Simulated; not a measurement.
# ZrS$_{2}$: 6 runs along one coordinate

System: ZrS$_{2}$ (P-3m1, 3 atoms in the cell).
Method: Kohn-Sham DFT of a periodic cell, PBE, built-in PAW, no spin polarisation.

The 6 runs differ only in the geometry, by an even scaling of the cell at fixed fractional positions. The structure derives from a Materials Project entry.

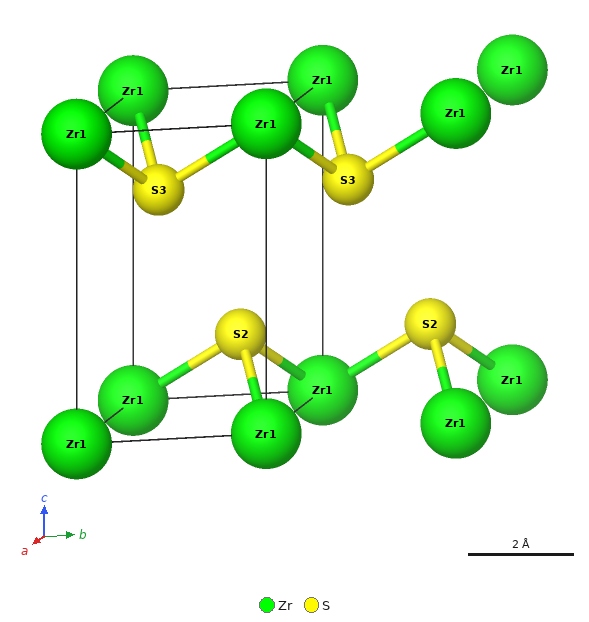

Figure 1. The structure of run 4 (ball-and-stick view of the cell of the calculation, repeated 1 × 2 × 1, seen slightly off an axis; atoms are numbered from 1 in the order of the input).

**Input of run 4**
```yaml
crystal:
  lattice:
    - [3.7158295043, 0.0, 0.0]
    - [-1.8579147522, 3.2180027468, 0.0]
    - [0.0, 0.0, 6.0810853085]
  atoms:
    - { symbol: Zr, position: [0.0, 0.0, 0.0] }
    - { symbol: S, position: [0.3333333333, 0.6666666667, 0.23790997] }
    - { symbol: S, position: [0.6666666667, 0.3333333333, 0.76209003] }
hamiltonian:
  xc: pbe
  pseudopotentials: { kind: paw }
kpoints:
  mp_grid: { grid: [8, 8, 5] }
scf:
  occupations: { method: fermi_dirac, width: 0.05 }
output:
  forces: true
  stress: true
  eigenvalues: true
```

Command:
```bash
dft run input.yaml --threads 2 --pin off --max-ram 5120MiB --backend cpu --events-out ev --progress --plain --runs-dir out
```

Run 5 differs from it as follows:
```diff
-    - [3.7158295043, 0.0, 0.0]
-    - [-1.8579147522, 3.2180027468, 0.0]
-    - [0.0, 0.0, 6.0810853085]
+    - [3.7399589434, 0.0, 0.0]
+    - [-1.8699794717, 3.2388994541, 0.0]
+    - [0.0, 0.0, 6.1205739819]
```

**Results, with one run withheld**

| run | volume per atom (Å³) | free energy per atom, from the lowest run given (meV) | pressure (GPa) | gap on the mesh (eV) |
| --- | --- | --- | --- | --- |
| 1 | 22.813 | 14.25 | 4.46 | 1.03 |
| 2 | 23.288 | 4.19 | 2.37 | 1.04 |
| 3 | 23.763 | 0.00 | 0.48 | 1.05 |
| 4 | 24.238 | 1.14 | −1.22 | 1.06 |
| 5 | 24.714 | ? | ? | ? |
| 6 | 25.189 | 17.37 | −4.15 | 1.08 |

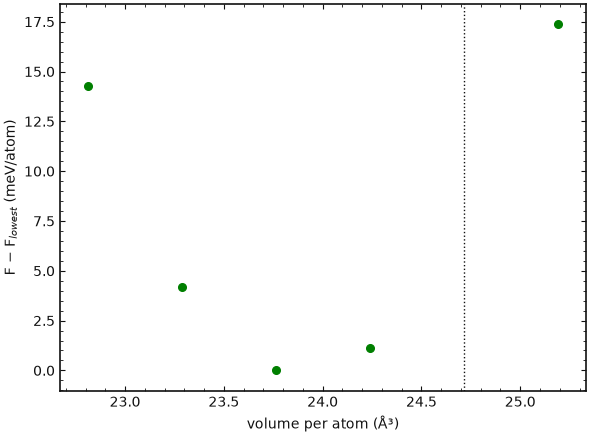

Figure 2. Free energy per atom of the runs given; the dotted line marks run 5.

Estimate the energy of run 5 from the others.

A cubic polynomial in V^(−2/3) (the Birch–Murnaghan form), fitted to the 5 runs given, misses them by at most 0.01 meV per atom. With x = V^(−2/3) − 0.12074 Å⁻², it reads F = −0.15229 + 393.47 x + 1.0117e+06 x² + 4.3246e+05 x³ (meV per atom). At run 5 it gives 7.09 meV per atom, and the run itself gives 7.08. The slope of the fit gives a pressure −dF/dV of −2.76 GPa there, and the run prints −2.76 GPa. The fit has its minimum at 23.893 Å³ per atom, where V d²F/dV² gives 87.6 GPa. Cell shape and fractional positions are held, so this is the stiffness under even scaling; the relaxed bulk modulus wasn't computed and can be far lower in a crystal of layers, chains or molecules like this one. The gap on the mesh goes, without turning, from 1.03 eV in run 1 to 1.08 eV in run 6; run 5 has 1.07 eV. These are gaps of this functional on this mesh, which can miss the band edges; they aren't the measured gap.

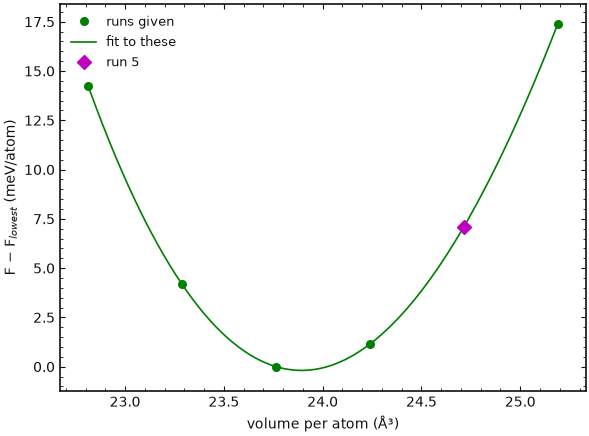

Figure 3. The fit and the withheld run.

**Output, shortened to warnings, some set-up lines, iterations and results (run 5)**
```
Basis set: ecut = 420 eV, 1449 PW (Γ), exchange–correlation on 50×50×90 points (8 copies of the dense FFT grid, shifted against one another)
Symmetry: 12 space group operations
k-points: 40 of 320
Initial density: superposition of atomic densities (neutral atoms: chi_scale 0, normalization atom), corrected by the library's trained network
[...]
SCF iter   1: F=—  HF=-5992.615075 eV  |F-HF|=—  |Δ(HF+E_count)|=         —  Δρ=1.20e-3  dr2=1.33e-3  ethr=1.77e-3  ⟨swp⟩=5.6  Hψ=3506  notcnv=0
SCF iter   2: F=—  HF=-5992.614667 eV  |F-HF|=—  |Δ(HF+E_count)|=   4.08e-4  Δρ=6.39e-4  dr2=2.66e-4  ethr=5.52e-6  ⟨swp⟩=2.3  Hψ=1184  notcnv=0
SCF iter   3: F=—  HF=-5992.614862 eV  |F-HF|=—  |Δ(HF+E_count)|=   1.95e-4  Δρ=1.67e-4  dr2=2.15e-5  ethr=1.11e-6  ⟨swp⟩=2.0  Hψ=886  notcnv=0
SCF iter   4: F=—  HF=-5992.614861 eV  |F-HF|=—  |Δ(HF+E_count)|=   1.85e-7  Δρ=5.13e-5  dr2=2.77e-6  ethr=8.95e-8  ⟨swp⟩=2.1  Hψ=896  notcnv=0
SCF iter   5: F=—  HF=-5992.614864 eV  |F-HF|=—  |Δ(HF+E_count)|=   2.66e-6  Δρ=1.28e-5  dr2=2.70e-7  ethr=1.16e-8  ⟨swp⟩=2.0  Hψ=917  notcnv=0
SCF iter   6: F=-5992.614864 eV  HF=-5992.614864 eV  |F-HF|=1.79e-8  |Δ(HF+E_count)|=   1.49e-7  Δρ=5.75e-6  dr2=5.21e-8  ethr=4.17e-10  ⟨swp⟩=5.2  Hψ=2291  notcnv=0
SCF 1 converged in 6 iterations: F = -5992.614864 eV  dr2 = 5.21e-8
SCF converged after 6 iterations
Free energy (F): -5992.614864 eV
Harris-Foulkes:  -5992.614864 eV  (|F-HF|=1.79e-8)
Internal energy: -5992.614863 eV  (E = F + TS)
E sigma→0 (E₀):  -5992.614864 eV
Entropy (-TS):   -0.000001 eV (-0.000 meV/atom)
Fermi energy:    6.495683 eV
--- Per-component energies (eV) ---
  E_band       = -189.604106
  E_kinetic    = 543.346569
  E_local      = -1405.474457  (includes V_loc(G=0)·N_el)
  E_nonlocal   = 134.426195
  E_hartree    = 496.243694
  E_xc         = -355.681345
  E_vxc        = -365.356312  (∫ρ·V_xc dr)
  E_paw        = -4153.665343  (= ΣΔE_a)
  E_vpaw       = -89.038680  (= ΣTr[D̂ρ^β])
  E_aug_tail   = 0.000028  (compensation charges beyond the density's cutoff)
  E_ewald      = -1251.810204
  E_smearing   = -0.000001  (= −TS)
  E_closure    = 0.000000  (closes the sum)
  Σ components = -5992.614864   (vs F -5992.614864, Δ=0.00e0)
--- Forces (eV/Å), atoms counted from 1 ---
  atom   1  Zr     0.00000000    -0.00000000     0.00000000
  atom   2  S      0.00000000    -0.00000000    -0.38030310
  atom   3  S     -0.00000000     0.00000000     0.38030310
  max |Σ_I F_I| component: 5.55e-17 eV/Å
--- Stress (GPa, compression-positive) ---
       -3.303601       0.000000       0.000000
        0.000000      -3.303601       0.000000
        0.000000       0.000000      -1.672651
  P = ⅓ Tr σ = -2.7600 GPa (-27.600 kbar)
```
